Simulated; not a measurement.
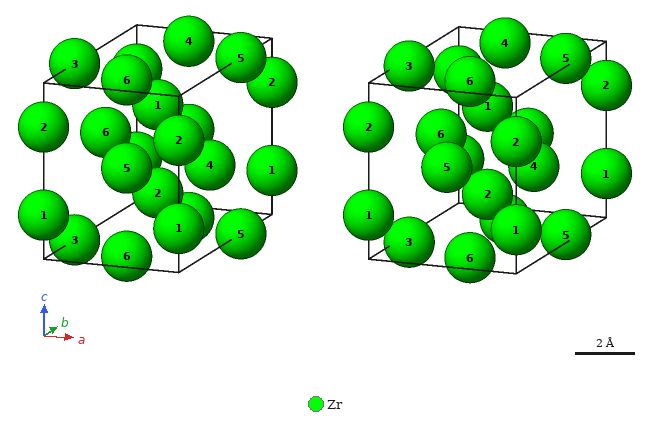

Two geometries of a crystal of Zr (set up in Ibam), drawn at one scale. One is the start of a relaxation, the other its converged end. Style: spheres-only. Shown: the conventional cell (2 times the calculation's cell), slightly off an axis. Lengths and directions refer to the drawn axes.

The calculation used an electronic-structure code, DFT PBE+D3(BJ), scalar-relativistic, plane waves, PAW. Set-up: plane-wave cutoff 420 eV; k-point mesh 10 × 10 × 10; occupations gaussian; smearing width 0.1 eV; no spin polarisation; cell and atoms relaxed; force threshold 0.005 eV/Å; at most 80 steps.

Question: Which of the two is the end point?

Answer: The left one is the relaxed one. Over 9 accepted moves (11 points after the start) the energy falls by 36.1 meV per atom. Largest force component: 0.027 eV/Å at the start, 0.00038 eV/Å at the end. The pressure goes from −3.79 to 0.00 GPa. The line search rejected the trial step at point 1 of the run, counted from 0. The SCF was repeated once at an unchanged geometry on a basis and grid sized afresh for the cell, which shifted the energy by 0.1 meV per atom at most. The largest moves relative to the cell, 0.40 Å, are those of Zr3, Zr4, Zr5 and Zr6. Zr4 goes roughly along +a. The volume changes by −5.4 %, with a 5.431 → 4.973 Å (−8.4 %), b 8.336 → 8.614 Å (+3.3 %), c 6.214 → 6.215 Å (0.0 %). Some distances before and after: Zr1–Zr3 3.803 → 3.264 Å, Zr3–Zr5 3.076 → 2.871 Å, Zr1–Zr3 (another image) 3.136 → 3.265 Å, Zr3–Zr4 3.221 → 3.108 Å. The space group (tolerance 0.01 Å) goes from Ibam (No. 72) to P6/mmm (No. 191). The run took of the order of 14 core-minutes on a shared host.
